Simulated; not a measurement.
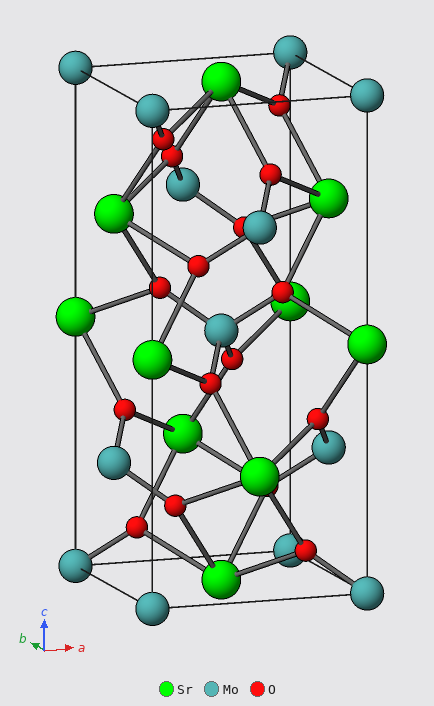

The figure gives a ball-and-stick picture of the atoms, viewed slightly off an axis. The conventional unit cell is outlined; an atom on or near a face, edge or corner is repeated at each equivalent position. Cell: a = 5.42 Å, b = 5.42 Å, c = 12.08 Å, α = 90.00°, β = 90.00°, γ = 90.00°.

The model is a structure as deposited in the Crystallography Open Database, scaled to 101.4 % of the listed volume; its atoms and cell weren't optimised. It was the input of a calculation with the program.

Q: Caption:

A: Chemical formula SrMoO$_{4}$. The lattice is body-centred tetragonal and the space group I4_1/a (No. 88). Cell content 4 Sr, 4 Mo, 16 O; Z = 4. Sr is linked to eight O at about 2.6 Å. Each Mo atom is coordinated by four O in a tetrahedral arrangement at about 1.8 Å. The coordination shell of O holds two Sr and one Mo (about 2.6 Å to Sr, 1.8 Å to Mo). With all bonds counted the structure is a three-dimensional framework. Leaving out the bonds to Sr, what remains is separate MoO4 groups.

The numbers come from DFT, PAW plane waves, r2SCAN, using plane-wave cutoff 500 eV, k-points about 0.27 Å⁻¹ apart, Fermi-Dirac smearing of 0.1 eV, no spin polarisation.

Q: What is the electronic character?

A: An insulator at this level, with a gap of 4.13 eV on the k-mesh.

Q: What net charge does each kind of atom have (Bader)?

A: Sr +1.70 e; Mo +2.74 e; O -1.11 e.

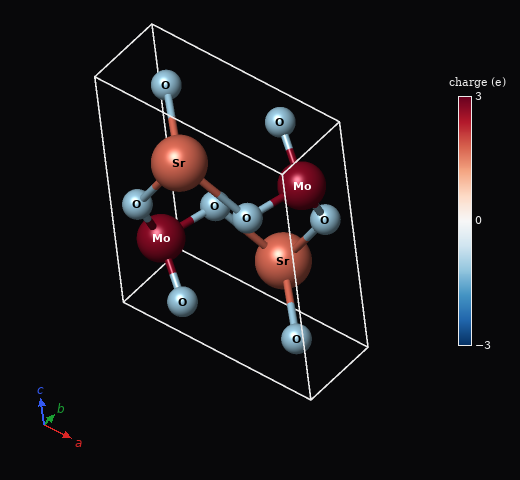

The atoms coloured by those charges. The run's cell of 12 atoms is drawn in a reduced setting, so axes and origin can differ from the first picture.

Q: Are forces and stress small enough to call this relaxed?

A: No. The largest force is 0.25 eV/Å, on O. The pressure is -1.6 GPa, so the cell would contract.

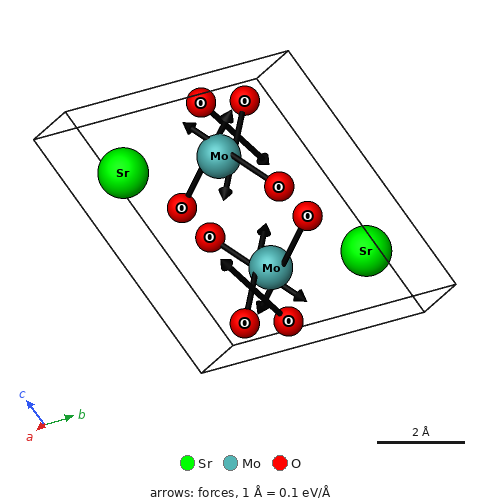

The forces as arrows. The run's cell of 12 atoms is drawn in a reduced setting, so axes and origin can differ from the first picture.

Run time: the run behind this (12 atoms in its input) took 3 min (wall time) on one thread (processor not recorded). The program was a development build.
